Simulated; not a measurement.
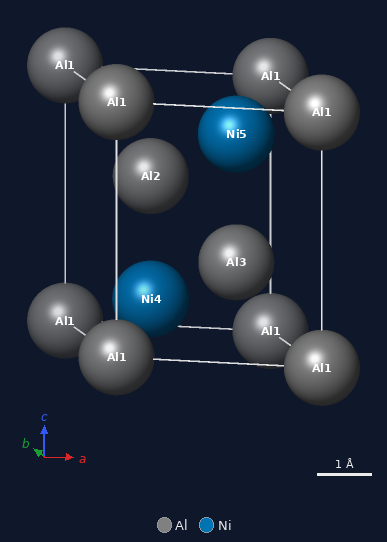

Fig. 1: The structure as given in the input (spheres-only view of the cell of the calculation, seen slightly off an axis; atoms are numbered from 1 in the order of the input). An atom can appear more than once, as a periodic image.

**Two runs on Al₃Ni₂**

System: Al₃Ni₂ (P3m1, 5 atoms in the cell).
Method of run 1: DFT r2SCAN, scalar-relativistic, plane waves, PAW, no spin polarisation.

The structure derives from a Materials Project entry. Text and figures count atoms from 1; the logs count them from 0 in places.

**The input, run 1**
```yaml
crystal:
  lattice:
    - [4.0067213622, 0.0, 0.0]
    - [-2.0033606811, 3.4699224855, 0.0]
    - [0.0, 0.0, 4.8615270261]
  atoms:
    - { symbol: Al, position: [0.0, 0.0, 0.0] }
    - { symbol: Al, position: [0.3333333333, 0.6666666667, 0.6278679681] }
    - { symbol: Al, position: [0.6666666667, 0.3333333333, 0.3515623633] }
    - { symbol: Ni, position: [0.3333333333, 0.6666666667, 0.1462123368] }
    - { symbol: Ni, position: [0.6666666667, 0.3333333333, 0.8537876632] }
basis:
  ecutwfc: 500
kpoints:
  mp_grid: { grid: [12, 12, 10] }
hamiltonian:
  xc: r2scan
scf:
  occupations: { method: gaussian, width: 0.15 }
output:
  forces: true
  stress: true
  eigenvalues: true
```

Command:
```bash
dft run input.yaml --threads 1 --pin off --max-ram 2560MiB --backend cpu --events-out ev --progress --plain --runs-dir out
```

Hardware: 1 thread of Intel Xeon @ 2.50GHz (Skylake/Cascade Lake), 189 GiB of memory available, shared host.

**Output, shortened to warnings, some set-up lines, iterations and results (run 1)**
```
Basis set: ecut = 500 eV, 1751 PW (Γ), exchange–correlation on 120×120×144 points (64 copies of the dense FFT grid, shifted against one another)
Symmetry: 6 space group operations
k-points: 162 of 1440 (time reversal used)
Initial density: superposition of atomic densities (neutral atoms: chi_scale 0, normalization atom), corrected by the library's trained network
[...]
SCF iter   1: F=—  HF=-13314.877850 eV  |F-HF|=—  |Δ(HF+E_count)|=         —  Δρ=2.69e-2  dr2=4.48e-1  dr2_τ=1.26e-1  ethr=1.77e-3  ⟨swp⟩=6.2  Hψ=20592  notcnv=0
SCF iter   2: F=—  HF=-13315.023772 eV  |F-HF|=—  |Δ(HF+E_count)|=   1.46e-1  Δρ=3.12e-2  dr2=3.73e-1  dr2_τ=2.43e-3  ethr=9.96e-4  ⟨swp⟩=2.4  Hψ=8742  notcnv=0  defer=173
SCF iter   3: F=—  HF=-13314.969350 eV  |F-HF|=—  |Δ(HF+E_count)|=   5.44e-2  Δρ=3.38e-3  dr2=1.55e-2  dr2_τ=5.42e-5  ethr=8.29e-4  ⟨swp⟩=2.0  Hψ=6713  notcnv=0  defer=173
SCF iter   4: F=—  HF=-13314.965459 eV  |F-HF|=—  |Δ(HF+E_count)|=   3.89e-3  Δρ=3.66e-3  dr2=5.83e-3  dr2_τ=3.07e-5  ethr=3.45e-5  ⟨swp⟩=2.4  Hψ=9029  notcnv=0  defer=172
SCF iter   5: F=—  HF=-13314.965939 eV  |F-HF|=—  |Δ(HF+E_count)|=   4.80e-4  Δρ=4.28e-3  dr2=8.51e-3  dr2_τ=3.28e-5  ethr=1.30e-5  ⟨swp⟩=2.0  Hψ=5987  notcnv=0  defer=172
SCF iter   6: F=—  HF=-13314.965287 eV  |F-HF|=—  |Δ(HF+E_count)|=   6.52e-4  Δρ=8.89e-4  dr2=5.77e-4  dr2_τ=2.26e-5  ethr=1.30e-5  ⟨swp⟩=2.0  Hψ=5903  notcnv=0  defer=172
SCF iter   7: F=—  HF=-13314.965274 eV  |F-HF|=—  |Δ(HF+E_count)|=   1.25e-5  Δρ=5.24e-4  dr2=1.43e-4  dr2_τ=5.02e-7  ethr=1.28e-6  ⟨swp⟩=1.1  Hψ=4415  notcnv=0  defer=172
SCF iter   8: F=—  HF=-13314.965306 eV  |F-HF|=—  |Δ(HF+E_count)|=   3.19e-5  Δρ=8.05e-5  dr2=5.84e-6  dr2_τ=2.67e-8  ethr=3.17e-7  ⟨swp⟩=2.0  Hψ=6475  notcnv=0  defer=172
SCF iter   9: F=—  HF=-13314.965308 eV  |F-HF|=—  |Δ(HF+E_count)|=   1.35e-6  Δρ=2.55e-5  dr2=6.57e-7  dr2_τ=5.98e-9  ethr=1.30e-8  ⟨swp⟩=2.3  Hψ=7015  notcnv=0  defer=172
SCF iter  10: F=-13314.965308 eV  HF=-13314.965308 eV  |F-HF|=3.65e-8  |Δ(HF+E_count)|=   1.12e-8  Δρ=9.81e-6  dr2=5.02e-8  dr2_τ=3.58e-10  ethr=2.22e-10  ⟨swp⟩=8.3  Hψ=24201 …
SCF 1 converged in 10 iterations: F = -13314.965308 eV  dr2 = 5.02e-8
SCF converged after 10 iterations
Free energy (F): -13314.965308 eV
Harris-Foulkes:  -13314.965308 eV  (|F-HF|=3.65e-8)
Internal energy: -13314.950868 eV  (E = F + TS)
E sigma→0 (E₀):  -13314.958088 eV
Entropy (-TS):   -0.014440 eV (-2.888 meV/atom)
Fermi energy:    11.257804 eV
--- Per-component energies (eV) ---
  E_band       = -809.298213
  E_kinetic    = 644.468563
  E_local      = -10239.199857  (includes V_loc(G=0)·N_el)
  E_nonlocal   = 1306.858477
  E_hartree    = 4462.406820
  E_xc         = -271.786131
  E_vxc        = -334.355599  (∫ρ·V_xc dr)
  E_paw        = -4709.153901  (= ΣΔE_a)
  E_vpaw       = -1134.138014  (= ΣTr[D̂ρ^β])
  E_aug_tail   = 0.000466  (compensation charges beyond the density's cutoff)
  E_vtau       = 22.230643  (kinetic-family band-sum trace: ∫τ·v_τ [+ j·A + Jᵃ·Aᵃ] dr)
  E_ewald      = -4507.764844
  E_core_change = -0.780461  (= ΣΔE_core)
  E_smearing   = -0.014440  (= −TS)
  E_closure    = 0.000000  (closes the sum)
  Σ components = -13314.965308   (vs F -13314.965308, Δ=0.00e0)
--- Forces (eV/Å), atoms counted from 1 ---
  atom   1  Al     0.00000000     0.00000000    -0.13089557
  atom   2  Al     0.00000000     0.00000000     1.16832459
  atom   3  Al    -0.00000000     0.00000000    -0.24914517
  atom   4  Ni     0.00000000     0.00000000    -0.57800032
  atom   5  Ni    -0.00000000     0.00000000    -0.21026252
  max |Σ_I F_I| component: 2.10e-5 eV/Å
--- Stress (GPa, compression-positive) ---
       -0.018457       0.000000      -0.000000
        0.000000      -0.018457       0.000000
       -0.000000       0.000000       0.048120
  P = ⅓ Tr σ = 0.0037 GPa (0.037 kbar)
```

Run 2 used a changed input.

**The two runs side by side**

```tsv
quantity	run 1	run 2
outcome	converged	converged
free energy per atom (eV)	−2662.9931	−2663.0005
energy per atom, smearing taken to zero (eV)	−2662.9916	−2662.9991
gap on the mesh (eV)	0.00	0.00
pressure (GPa)	0.00	−0.08
largest force (eV/Å)	1.168	0.693
SCF iterations	10	11
irreducible k-points	162	162
plane waves at Γ	1751	1751
wall time (shared host)	2.1 min	2.3 min
```

Which change of the input explains these differences?

The change (lines with − go, lines with + come):
```diff
-    - { symbol: Al, position: [0.3333333333, 0.6666666667, 0.6278679681] }
+    - { symbol: Al, position: [0.3333333333, 0.6666666667, 0.6360958355] }
```

With the same functional and potentials, run 2 lies 7.4 meV per atom lower. The largest force goes from 1.168 to 0.693 eV/Å. The SCF takes 11 iterations against 10.

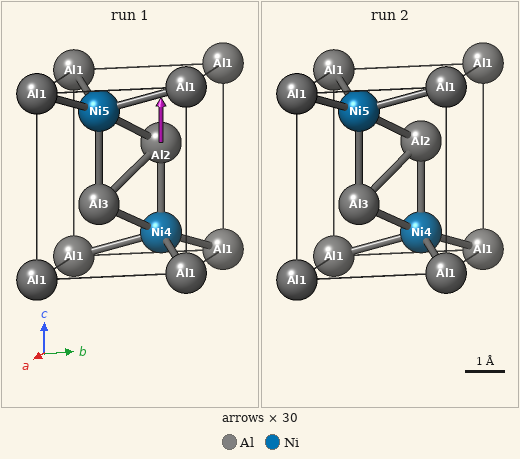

Fig. 2: The two input geometries at one scale (ball-and-stick view of the cell of the calculation, seen slightly off an axis). The pink arrows on the first give the shifts of the atoms relative to the cell, magnified 30 times. The atom that moves furthest is Al2 (0.040 Å). Ni stays in place. The cell doesn't change. Among the contacts that change: Al2–Ni4 2.342 → 2.382 Å, Al2–Al3 2.675 → 2.695 Å, Al2–Ni5 2.561 → 2.544 Å.

**Output, shortened to warnings, some set-up lines, iterations and results (run 2)**
```
Basis set: ecut = 500 eV, 1751 PW (Γ), exchange–correlation on 120×120×144 points (64 copies of the dense FFT grid, shifted against one another)
Symmetry: 6 space group operations
k-points: 162 of 1440 (time reversal used)
Initial density: superposition of atomic densities (neutral atoms: chi_scale 0, normalization atom), corrected by the library's trained network
[...]
SCF iter   1: F=—  HF=-13314.914536 eV  |F-HF|=—  |Δ(HF+E_count)|=         —  Δρ=2.68e-2  dr2=4.44e-1  dr2_τ=1.27e-1  ethr=1.77e-3  ⟨swp⟩=6.1  Hψ=20570  notcnv=0
SCF iter   2: F=—  HF=-13315.060328 eV  |F-HF|=—  |Δ(HF+E_count)|=   1.46e-1  Δρ=3.10e-2  dr2=3.67e-1  dr2_τ=2.40e-3  ethr=9.87e-4  ⟨swp⟩=2.4  Hψ=8724  notcnv=0  defer=174
SCF iter   3: F=—  HF=-13315.006528 eV  |F-HF|=—  |Δ(HF+E_count)|=   5.38e-2  Δρ=3.41e-3  dr2=1.57e-2  dr2_τ=5.09e-5  ethr=8.16e-4  ⟨swp⟩=2.0  Hψ=6691  notcnv=0  defer=174
SCF iter   4: F=—  HF=-13315.002513 eV  |F-HF|=—  |Δ(HF+E_count)|=   4.01e-3  Δρ=3.18e-3  dr2=4.09e-3  dr2_τ=2.50e-5  ethr=3.50e-5  ⟨swp⟩=2.3  Hψ=8982  notcnv=0  defer=173
SCF iter   5: F=—  HF=-13315.004297 eV  |F-HF|=—  |Δ(HF+E_count)|=   1.78e-3  Δρ=6.54e-3  dr2=2.10e-2  dr2_τ=7.34e-5  ethr=9.10e-6  ⟨swp⟩=2.3  Hψ=6934  notcnv=0  defer=173  …
SCF iter   6: F=—  HF=-13315.002550 eV  |F-HF|=—  |Δ(HF+E_count)|=   1.75e-3  Δρ=1.53e-3  dr2=1.34e-3  dr2_τ=2.34e-5  ethr=9.10e-6  ⟨swp⟩=2.0  Hψ=7739  notcnv=0  defer=173
SCF iter   7: F=—  HF=-13315.002455 eV  |F-HF|=—  |Δ(HF+E_count)|=   9.45e-5  Δρ=5.28e-4  dr2=1.15e-4  dr2_τ=2.66e-7  ethr=2.98e-6  ⟨swp⟩=1.2  Hψ=4834  notcnv=0  defer=173
SCF iter   8: F=—  HF=-13315.002503 eV  |F-HF|=—  |Δ(HF+E_count)|=   4.79e-5  Δρ=6.35e-5  dr2=4.51e-6  dr2_τ=3.63e-8  ethr=2.56e-7  ⟨swp⟩=2.0  Hψ=6588  notcnv=0  defer=173
SCF iter   9: F=—  HF=-13315.002506 eV  |F-HF|=—  |Δ(HF+E_count)|=   3.03e-6  Δρ=2.54e-5  dr2=6.76e-7  dr2_τ=7.92e-9  ethr=1.00e-8  ⟨swp⟩=2.5  Hψ=7310  notcnv=0  defer=173
SCF iter  10: F=—  HF=-13315.002506 eV  |F-HF|=—  |Δ(HF+E_count)|=   5.25e-8  Δρ=1.95e-5  dr2=2.03e-7  dr2_τ=5.68e-10  ethr=1.50e-9  ⟨swp⟩=2.0  Hψ=6762  notcnv=0  defer=173
SCF iter  11: F=-13315.002506 eV  HF=-13315.002506 eV  |F-HF|=3.07e-8  |Δ(HF+E_count)|=   1.38e-8  Δρ=8.63e-6  dr2=3.59e-8  dr2_τ=1.19e-10  ethr=2.22e-10  ⟨swp⟩=8.8  Hψ=20649 …
SCF 1 converged in 11 iterations: F = -13315.002506 eV  dr2 = 3.59e-8
SCF converged after 11 iterations
Free energy (F): -13315.002506 eV
Harris-Foulkes:  -13315.002506 eV  (|F-HF|=3.07e-8)
Internal energy: -13314.988110 eV  (E = F + TS)
E sigma→0 (E₀):  -13314.995308 eV
Entropy (-TS):   -0.014396 eV (-2.879 meV/atom)
Fermi energy:    11.255484 eV
--- Per-component energies (eV) ---
  E_band       = -809.490652
  E_kinetic    = 644.515987
  E_local      = -10244.724706  (includes V_loc(G=0)·N_el)
  E_nonlocal   = 1306.792461
  E_hartree    = 4465.102548
  E_xc         = -271.814323
  E_vxc        = -334.405467  (∫ρ·V_xc dr)
  E_paw        = -4709.123016  (= ΣΔE_a)
  E_vpaw       = -1134.087876  (= ΣTr[D̂ρ^β])
  E_aug_tail   = 0.000466  (compensation charges beyond the density's cutoff)
  E_vtau       = 22.236769  (kinetic-family band-sum trace: ∫τ·v_τ [+ j·A + Jᵃ·Aᵃ] dr)
  E_ewald      = -4504.957064
  E_core_change = -0.780461  (= ΣΔE_core)
  E_smearing   = -0.014396  (= −TS)
  E_closure    = -0.000000  (closes the sum)
  Σ components = -13315.002506   (vs F -13315.002506, Δ=0.00e0)
--- Forces (eV/Å), atoms counted from 1 ---
  atom   1  Al     0.00000000     0.00000000    -0.08038927
  atom   2  Al     0.00000000     0.00000000     0.69314831
  atom   3  Al     0.00000000     0.00000000    -0.14474335
  atom   4  Ni     0.00000000     0.00000000    -0.33932039
  atom   5  Ni     0.00000000     0.00000000    -0.12867241
  max |Σ_I F_I| component: 2.29e-5 eV/Å
--- Stress (GPa, compression-positive) ---
       -0.070577       0.000000      -0.000000
        0.000000      -0.070577       0.000000
        0.000000       0.000000      -0.112236
  P = ⅓ Tr σ = -0.0845 GPa (-0.845 kbar)
```

For both runs: The run has no spin polarisation, so a magnetic state may lie lower.
